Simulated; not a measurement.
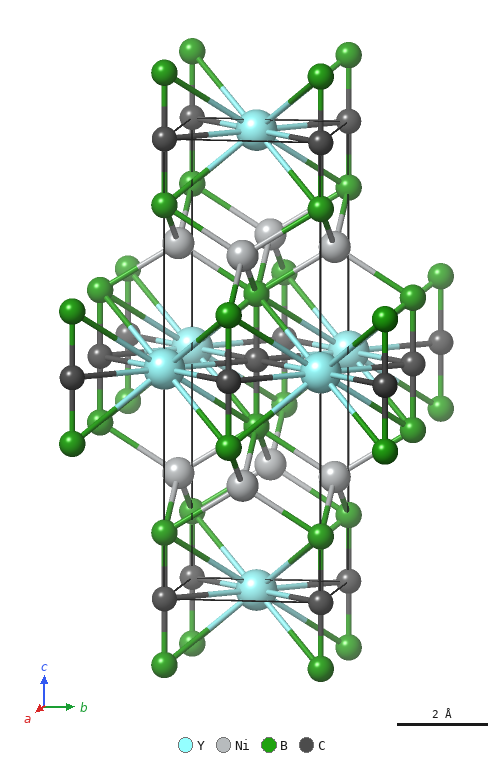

The crystal in a ball-and-stick representation, seen slightly off an axis. The wireframe shows the conventional unit cell. A few atoms beyond the faces are included.

The composition is YNi₂B₂C.

Q: How many neighbours does C have, and of what kind?

A: Each C has four Y and two B in a distorted octahedral arrangement (about 2.5 Å to Y, 1.5 Å to B).

Q: Which atoms are bonded to Ni?

A: Each Ni has four B in a distorted tetrahedral arrangement at about 2.1 Å. Some metal-metal contacts may not be counted.

Q: How far does the bonding extend?

A: The bonds build a three-dimensional framework.

Provenance: a structure listed in the Materials Project. Earlier steps of the study, as a rule a relaxation of our own, may have changed the cell and positions, so they can lie some per cent off the listed ones. It went into a calculation with the program.

Time and hardware: a run of the r2SCAN single point behind this (6 atoms in its input) took 80 s of wall time on 2 threads of Arm Neoverse V1, with a peak memory of 0.69 GiB. The host was shared, so the time is rough. The program was a development build.
